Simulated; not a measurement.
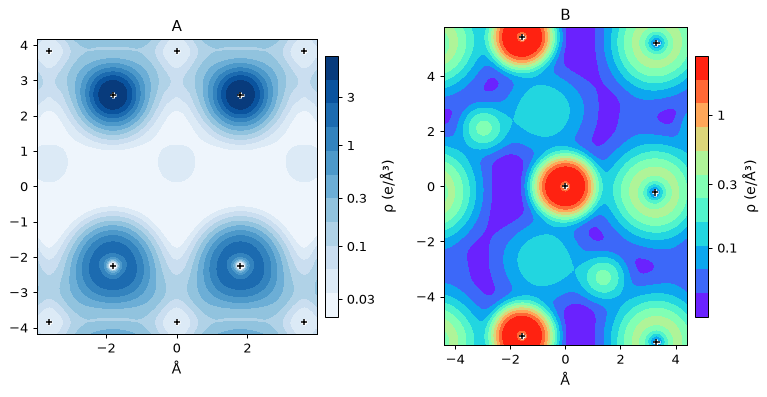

The valence electron density of 2 systems, each on a plane through atoms (crosses mark nuclei in the plane).

Method: DFT, PBE, plane-wave PAW, default files, scalar-relativistic, frozen cores.

System 1: Sr$_{2}$Si, the (011) plane of the conventional cell. Space group Pnma.

```yaml
crystal:
  lattice:
    - [8.13000, 0.00000, 0.00000]
    - [0.00000, 5.16000, 0.00000]
    - [0.00000, 0.00000, 9.54000]
  atoms:
    - { symbol: Sr, position: [0.84700, 0.25000, 0.07700] }
    - { symbol: Sr, position: [0.65300, 0.75000, 0.57700] }
    - { symbol: Sr, position: [0.34700, 0.25000, 0.42300] }
    - { symbol: Sr, position: [0.15300, 0.75000, 0.92300] }
    - { symbol: Sr, position: [0.98100, 0.25000, 0.67500] }
    - { symbol: Sr, position: [0.51900, 0.75000, 0.17500] }
    - { symbol: Sr, position: [0.48100, 0.25000, 0.82500] }
    - { symbol: Sr, position: [0.01900, 0.75000, 0.32500] }
    - { symbol: Si, position: [0.24600, 0.25000, 0.10300] }
    - { symbol: Si, position: [0.25400, 0.75000, 0.60300] }
    - { symbol: Si, position: [0.74600, 0.25000, 0.39700] }
    - { symbol: Si, position: [0.75400, 0.75000, 0.89700] }
```

System 2: AlClO, the (010) plane of the conventional cell. Space group Pmmn; computed pressure about −7 GPa in this cell.

```xyz
6
Lattice="3.6100 0.0000 0.0000 0.0000 3.6200 0.0000 0.0000 0.0000 7.6700" Properties=species:S:1:pos:R:3 pbc="T T T"
Al    0.0000    1.8100    0.8429
Al    1.8050    0.0000    6.8271
Cl    1.8050    1.8100    2.4250
Cl    0.0000    0.0000    5.2450
O     1.8050    1.8100    7.2663
O     0.0000    0.0000    0.4037
```

Match each panel to its system.

Answer. Panel A is system 2, AlClO: the plane holds Al, Cl and O. Al–Cl (2.40 Å): ρ is about 0.44 e/Å³ halfway. Panel B is system 1, Sr$_{2}$Si: the plane holds Sr and Si. Sr–Si (3.25 Å): ρ at the midpoint is about 0.14 e/Å³.

Run times: of two timed runs behind this (inputs of 6 to 12 atoms), the shorter needed 6.8 s of wall time and the longer 22 s, on one thread of AMD EPYC 9R14 (Zen 4). Launch command: `dft run input.yaml --threads 1 --pin off --max-ram 3072MiB --backend cpu --events-out ev --progress --plain --runs-dir out`. The hosts were shared, so the times are rough. The program was a development build.
